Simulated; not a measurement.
**Geometry relaxation of C11H (part 3 of 3)**

Continued. System: C11H (slab, 12 atoms in the cell). Method: DFT PBE+D3(BJ), scalar-relativistic, plane waves, PAW, no spin polarisation; cutoff 420 eV, 12×12×1 k-mesh, Gaussian smearing of 0.1 eV. The structure derives from a Materials Project entry. The input holds or restrains some coordinates. It belongs to a series of runs on one base structure; here: CH put at a hollow C-C site.

Geometry of the input (Å; fractional positions):
```
2.4655  0.0000  0.0000
-1.2328  2.1341  0.0000
0.0000  0.0000  33.6980
C  0.0833  0.1666  0.2522
C  0.4167  0.8334  0.2522
C  0.5833  0.1666  0.3531
C  0.9167  0.8334  0.3531
C  0.0833  0.1666  0.4540
C  0.4167  0.8334  0.4540
C  0.5833  0.1666  0.5549
C  0.9167  0.8334  0.5549
C  0.0833  0.1666  0.6558
C  0.4167  0.8334  0.6558
C  0.7500  0.5000  0.6718
H  0.7500  0.5000  0.7044
```

Output, continued
```
  k-point 42: bands = ["-13.4955", "-13.4196", "-13.3531", "-13.2201", "-12.3603", "-8.7627", "-8.7059", "-8.6540", "-8.5207", "-7.6503", "-7.5612", "-7.1823", "-7.1376", "-7.0881", "-6.9466", "-6.0915", "-1.4157", "-1.0934", "-0.7240", "-0.5387", "-0.3426", "0.4186", "1.6104", "2.9218", "4.2238", "4.5045", "4.8414", "5.1162", "5.8280", "9.9955", "11.1815", "11.6593", "12.1813", "12.3449", "12.7637"]
--- Relaxed structure (21 steps of the walk, 20 accepted, 0 SCFs on fresh bases) ---
  F+E_penalty+E_count = -2773.40048947 eV   max|allowed force component| = 1.676e-3 eV/Å
  atoms:
    - { symbol: C, position: [0.0833101797, 0.1666203594, 0.25224073329999996] }
    - { symbol: C, position: [0.41668982030000007, 0.8333796405999999, 0.25224073329999996] }
    - { symbol: C, position: [0.5833101797, 0.1666203594, 0.35312316739999994] }
    - { symbol: C, position: [0.9166898202999999, 0.8333796405999999, 0.35312316739999994] }
    - { symbol: C, position: [0.08325682300090778, 0.16651364600181554, 0.45408744832379977] }
    - { symbol: C, position: [0.41674317699909214, 0.8334863539981843, 0.45408744832379977] }
    - { symbol: C, position: [0.5832126462591447, 0.16642529251828928, 0.5544438380901578] }
    - { symbol: C, position: [0.9167873537408553, 0.8335747074817109, 0.5544438380901578] }
    - { symbol: C, position: [0.0834077918785989, 0.1668155837571978, 0.6552670140764766] }
    - { symbol: C, position: [0.4165922081214012, 0.8331844162428024, 0.6552670140764766] }
    - { symbol: C, position: [0.75, 0.49999999999999994, 0.7476899602493441] }
    - { symbol: H, position: [0.75, 0.49999999999999994, 0.7810013063216265] }
```

Trajectory as extended XYZ (Å, eV, eV/Å), 8 of the 21 frames kept, from step=1 to step=21
```
12
Lattice="2.4655 0.0000 0.0000 -1.2328 2.1341 0.0000 0.0000 0.0000 33.6980" Properties=species:S:1:pos:R:3:forces:R:3 step=1 energy=-2763.38022
C     0.0000    0.3556    8.5000    0.0000   0.0120   0.0024
C     0.0000    1.7786    8.5000    0.0000  -0.0120   0.0024
C     1.2328    0.3556   11.8995    0.0000   0.0033  -0.0013
C     1.2328    1.7786   11.8995    0.0000  -0.0033  -0.0013
C     0.0000    0.3556   15.2990    0.0000   0.0150   0.0038
C     0.0000    1.7786   15.2990    0.0000  -0.0150   0.0038
C     1.2328    0.3556   18.6985    0.0000   0.0603   0.0111
C     1.2328    1.7786   18.6985    0.0000  -0.0603   0.0111
C     0.0000    0.3556   22.0980    0.0000  -0.0221  -5.8965
C     0.0000    1.7786   22.0980    0.0000   0.0221  -5.8965
C     1.2328    1.0671   22.6380    0.0000   0.0000  11.0419
H     1.2328    1.0671   23.7380    0.0000   0.0000   0.7195
12
Lattice="2.4655 0.0000 0.0000 -1.2328 2.1341 0.0000 0.0000 0.0000 33.6980" Properties=species:S:1:pos:R:3:forces:R:3 step=4 energy=-2768.23849
C     0.0000    0.3556    8.5000    0.0000   0.0056   0.0036
C     0.0000    1.7786    8.5000    0.0000  -0.0056   0.0036
C     1.2328    0.3556   11.8995    0.0000   0.0039   0.0086
C     1.2328    1.7786   11.8995    0.0000  -0.0039   0.0086
C     0.0000    0.3564   15.3690    0.0000  -0.0259  -0.0119
C     0.0000    1.7777   15.3690    0.0000   0.0259  -0.0119
C     1.2328    0.3555   18.7348    0.0000   0.0340  -0.0955
C     1.2328    1.7786   18.7348    0.0000  -0.0340  -0.0955
C     0.0000    0.3551   21.7035    0.0000   0.0306  -2.4353
C     0.0000    1.7791   21.7035    0.0000  -0.0306  -2.4353
C     1.2328    1.0671   22.9054    0.0000   0.0000   4.5254
H     1.2328    1.0671   23.9964    0.0000   0.0000   0.5383
12
Lattice="2.4655 0.0000 0.0000 -1.2328 2.1341 0.0000 0.0000 0.0000 33.6980" Properties=species:S:1:pos:R:3:forces:R:3 step=7 energy=-2772.59477
C     0.0000    0.3556    8.5000    0.0000   0.0216   0.0045
C     0.0000    1.7786    8.5000    0.0000  -0.0216   0.0045
C     1.2328    0.3556   11.8995    0.0000  -0.0049   0.0068
C     1.2328    1.7786   11.8995    0.0000   0.0049   0.0068
C     0.0000    0.3562   15.3632    0.0000  -0.0367  -0.0361
C     0.0000    1.7779   15.3632    0.0000   0.0367  -0.0361
C     1.2328    0.3543   18.6235    0.0000   0.1479  -0.5747
C     1.2328    1.7799   18.6235    0.0000  -0.1479  -0.5747
C     0.0000    0.3603   21.2269    0.0000  -0.3290  -0.3074
C     0.0000    1.7739   21.2269    0.0000   0.3290  -0.3074
C     1.2328    1.0671   23.5025    0.0000   0.0000   0.3690
H     1.2328    1.0671   24.5790    0.0000   0.0000   1.4428
12
Lattice="2.4655 0.0000 0.0000 -1.2328 2.1341 0.0000 0.0000 0.0000 33.6980" Properties=species:S:1:pos:R:3:forces:R:3 step=10 energy=-2773.30533
C     0.0000    0.3556    8.5000    0.0000   0.0051   0.0026
C     0.0000    1.7786    8.5000    0.0000  -0.0051   0.0026
C     1.2328    0.3556   11.8995    0.0000  -0.0090  -0.0326
C     1.2328    1.7786   11.8995    0.0000   0.0090  -0.0326
C     0.0000    0.3556   15.1569    0.0000   0.0166  -0.0560
C     0.0000    1.7785   15.1569    0.0000  -0.0166  -0.0560
C     1.2328    0.3542   18.2439    0.0000   0.1484  -0.0257
C     1.2328    1.7799   18.2439    0.0000  -0.1484  -0.0257
C     0.0000    0.3576   21.2754    0.0000  -0.0684  -0.0175
C     0.0000    1.7765   21.2754    0.0000   0.0684  -0.0175
C     1.2328    1.0671   24.0515    0.0000   0.0000   0.1972
H     1.2328    1.0671   25.1709    0.0000   0.0000   0.0679
12
Lattice="2.4655 0.0000 0.0000 -1.2328 2.1341 0.0000 0.0000 0.0000 33.6980" Properties=species:S:1:pos:R:3:forces:R:3 step=12 energy=-2773.37010
C     0.0000    0.3556    8.5000    0.0000  -0.0085   0.0012
C     0.0000    1.7786    8.5000    0.0000   0.0085   0.0012
C     1.2328    0.3556   11.8995    0.0000  -0.0052  -0.0460
C     1.2328    1.7786   11.8995    0.0000   0.0052  -0.0460
C     0.0000    0.3556   15.1085    0.0000  -0.0012  -0.0061
C     0.0000    1.7785   15.1085    0.0000   0.0012  -0.0061
C     1.2328    0.3550   18.2896    0.0000   0.0316   0.0029
C     1.2328    1.7791   18.2896    0.0000  -0.0316   0.0029
C     0.0000    0.3570   21.4790    0.0000  -0.0563   0.0109
C     0.0000    1.7771   21.4790    0.0000   0.0563   0.0109
C     1.2328    1.0671   24.4482    0.0000   0.0000   0.0620
H     1.2328    1.0671   25.5700    0.0000   0.0000   0.0122
12
Lattice="2.4655 0.0000 0.0000 -1.2328 2.1341 0.0000 0.0000 0.0000 33.6980" Properties=species:S:1:pos:R:3:forces:R:3 step=15 energy=-2773.39713
C     0.0000    0.3556    8.5000    0.0000  -0.0183   0.0011
C     0.0000    1.7786    8.5000    0.0000   0.0183   0.0011
C     1.2328    0.3556   11.8995    0.0000  -0.0011  -0.0210
C     1.2328    1.7786   11.8995    0.0000   0.0011  -0.0210
C     0.0000    0.3556   15.1951    0.0000  -0.0231   0.0031
C     0.0000    1.7785   15.1951    0.0000   0.0231   0.0031
C     1.2328    0.3563   18.4976    0.0000  -0.1235   0.0190
C     1.2328    1.7778   18.4976    0.0000   0.1235   0.0190
C     0.0000    0.3560   21.9090    0.0000   0.0064  -0.0011
C     0.0000    1.7782   21.9090    0.0000  -0.0064  -0.0011
C     1.2328    1.0671   25.0321    0.0000   0.0000   0.0051
H     1.2328    1.0671   26.1549    0.0000   0.0000  -0.0073
12
Lattice="2.4655 0.0000 0.0000 -1.2328 2.1341 0.0000 0.0000 0.0000 33.6980" Properties=species:S:1:pos:R:3:forces:R:3 step=18 energy=-2773.40017
C     0.0000    0.3556    8.5000    0.0000  -0.0140   0.0012
C     0.0000    1.7786    8.5000    0.0000   0.0140   0.0012
C     1.2328    0.3556   11.8995    0.0000   0.0003  -0.0066
C     1.2328    1.7786   11.8995    0.0000  -0.0003  -0.0066
C     0.0000    0.3554   15.2630    0.0000  -0.0016   0.0083
C     0.0000    1.7787   15.2630    0.0000   0.0016   0.0083
C     1.2328    0.3553   18.6664    0.0000  -0.0162  -0.0032
C     1.2328    1.7788   18.6664    0.0000   0.0162  -0.0032
C     0.0000    0.3560   22.0619    0.0000   0.0053  -0.0044
C     0.0000    1.7782   22.0619    0.0000  -0.0053  -0.0044
C     1.2328    1.0671   25.1566    0.0000   0.0000   0.0144
H     1.2328    1.0671   26.2792    0.0000   0.0000  -0.0050
12
Lattice="2.4655 0.0000 0.0000 -1.2328 2.1341 0.0000 0.0000 0.0000 33.6980" Properties=species:S:1:pos:R:3:forces:R:3 step=21 energy=-2773.40049
C     0.0000    0.3556    8.5000    0.0000  -0.0136   0.0013
C     0.0000    1.7786    8.5000    0.0000   0.0136   0.0013
C     1.2328    0.3556   11.8995    0.0000  -0.0003  -0.0003
C     1.2328    1.7786   11.8995    0.0000   0.0003  -0.0003
C     0.0000    0.3554   15.3018    0.0000   0.0002  -0.0017
C     0.0000    1.7788   15.3018    0.0000  -0.0002  -0.0017
C     1.2328    0.3552   18.6836    0.0000   0.0009   0.0006
C     1.2328    1.7790   18.6836    0.0000  -0.0009   0.0006
C     0.0000    0.3560   22.0812    0.0000   0.0010  -0.0005
C     0.0000    1.7781   22.0812    0.0000  -0.0010  -0.0005
C     1.2328    1.0671   25.1956    0.0000   0.0000   0.0014
H     1.2328    1.0671   26.3182    0.0000   0.0000  -0.0003
```

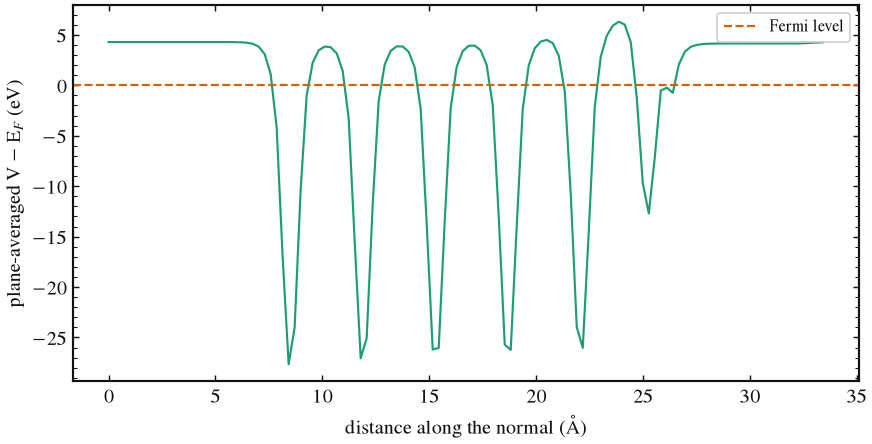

**Figure 1.** Plane average of the electrostatic potential energy of an electron across the cell, from the Fermi level. The vacuum level lies 4.15 eV above the Fermi level on the upper side and 4.29 eV on the lower.

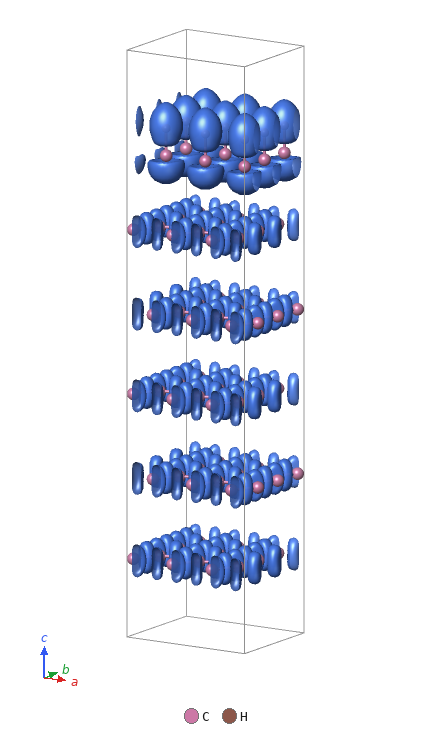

**Figure 2.** Isosurface of the ELF at 0.8 (blue), seen slightly off an axis. Only the valence region is drawn (cores and ρ < 0.01 e/Å³ removed). Sticks mark near contacts. Values along some short contacts: C–C (1.42 Å): the ELF peaks at about 0.95 between the atoms, which marks a shared electron pair. The plotted fields are those of the smooth pseudo-waves, so they aren't physical inside the PAW spheres.

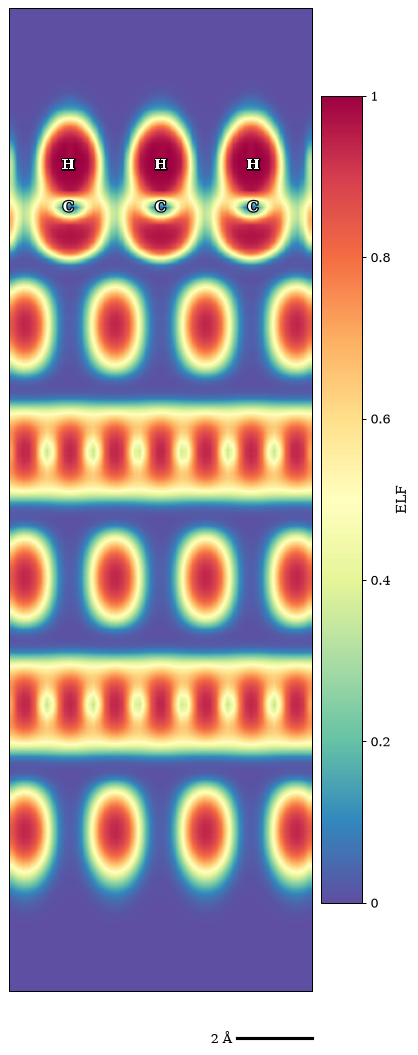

**Figure 3.** Electron localisation function on the (100) plane of the calculation cell, a cut from vacuum to vacuum. Atoms in the plane: C and H.

Summary

| quantity | value |
| --- | --- |
| outcome | converged under the restraints of the input |
| electrons treated | 45 |
| free energy | −2773.4005 eV |
| work function, top face | 4.15 eV |
| work function, bottom face | 4.29 eV |
| Fermi energy | 1.778 eV |
| gap on the k-point mesh | none (metallic) |
| final volume | 177.31 Å³ |
| work function (upper face) | 4.15 eV |
| largest force (length of the vector) at the end, held atoms and coordinates included | 0.014 eV/Å |
| wall time | 26 min |
| peak memory | 0.54 GiB |

Notes

Notes on the run: the exchange-correlation potential is rough where the density is thin.

Hardware used: one thread of Intel Xeon at 2.5 GHz (Skylake/Cascade Lake). The host was shared, and the program was a development build.
